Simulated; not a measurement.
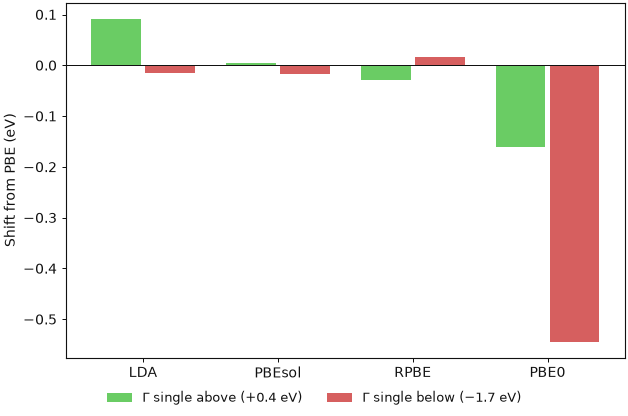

Levels near the Fermi level of hcp Sc, space group P6_3/mmc (No. 194), 2 atoms in the cell (a = 3.309 Å, c = 5.273 Å (hexagonal axes)), a metal, by five methods on one cell, as shifts from PBE. Each level is counted from the Fermi level of its run and named by k point, degeneracy (spin aside) and side; the legend gives its PBE energy.

Q: Which method departs most from PBE, and how?

A: PBE0: it moves Γ single above by −0.16 eV and Γ single below by −0.54 eV. Exact exchange pushes filled levels down from the Fermi level and so widens the occupied bands. At these levels the other methods stay within 0.09 eV of PBE.

| method | Γ single above (eV) | Γ single below (eV) |
| --- | --- | --- |
| LDA | 0.51 | −1.67 |
| PBE | 0.41 | −1.66 |
| PBEsol | 0.42 | −1.67 |
| RPBE | 0.39 | −1.64 |
| PBE0 | 0.25 | −2.20 |

Settings. LDA: built-in PAW, 9×9×5 k mesh, 420 eV cutoff, Fermi-Dirac smearing of 0.05 eV. PBE: built-in PAW, 9×9×5 k mesh, 420 eV cutoff, Fermi-Dirac smearing of 0.05 eV. PBEsol: built-in PAW, 8×8×4 k mesh, 420 eV cutoff, Fermi-Dirac smearing of 0.05 eV. RPBE: built-in PAW, 9×9×5 k mesh, 420 eV cutoff, Gaussian smearing of 0.05 eV. PBE0: built-in PAW, 7×7×4 k mesh in the self-consistent step, 420 eV cutoff, Gaussian smearing of 0.05 eV. No run carries moments or holds spin-orbit coupling.

LDA, PBEsol, RPBE and PBE0: the PAW data sets were made with another functional. LDA, PBE, PBEsol and RPBE: the k mesh is thin for a metal, so its Fermi level is uncertain. PBEsol and RPBE: with so many states at the Fermi level a magnetic or distorted state may lie lower. PBE0: the k mesh is thin for exact exchange. PBE0: unscreened exact exchange wrongly thins out the states at the Fermi level of a metal. The meshes or smearings differ, which moves the Fermi levels.

Time and hardware: 5 timed runs behind this (inputs of 2 atoms) needed 0.84 to 40 s of wall time each (median 1.1 s), on 1 to 2 threads of Arm Neoverse V1 or Intel Xeon at 2.3 GHz. Among them: LDA single point, 0.84 s on 2 threads; PBE single point, 1.1 s on 2 threads; RPBE single point, 1.1 s on one thread; PBEsol band structure, 1.9 s on 2 threads. This isn't a like-for-like benchmark. The hosts were shared, so the times are rough. The program was a development build.
